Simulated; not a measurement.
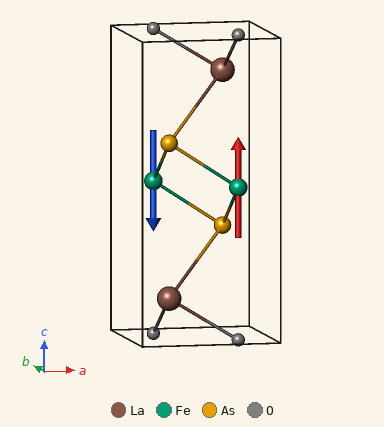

We look at a ball-and-stick model of the crystal slightly off an axis. Atoms at the boundary of the simulation cell (the box) are drawn once for each face, edge or corner they touch. Arrows are the site magnetic moments above 0.25 μB (those induced on non-metal atoms are left out); longer means larger, and red and blue are up and down (without spin-orbit coupling the axis itself is arbitrary).

This is the lowest state found for LaFeAsO. Calculation details: DFT, PAW plane waves, r2SCAN+U; E_cut = 500 eV, Brillouin-zone sampling on a 6×6×3 mesh, Fermi-Dirac smearing of 0.1 eV, U_eff = 2.97 eV on Fe d, collinear spins.

Q: What order do the moments form, and how large are they?

A: Antiferromagnetic (within this cell). Site moments: 1 Fe +3.2 μB and 1 Fe −3.2 μB. The net spin moment of the whole cell is 0.0 μB.

Where the cell comes from: a structure as deposited in the Crystallography Open Database, scaled to 104.2 % of the listed volume. No relaxation was applied. An electronic-structure calculation with the program was run on it.

Cost: the run behind this (8 atoms in its input) took 2.8 min of wall time on one thread (processor not recorded). The program was a development build.
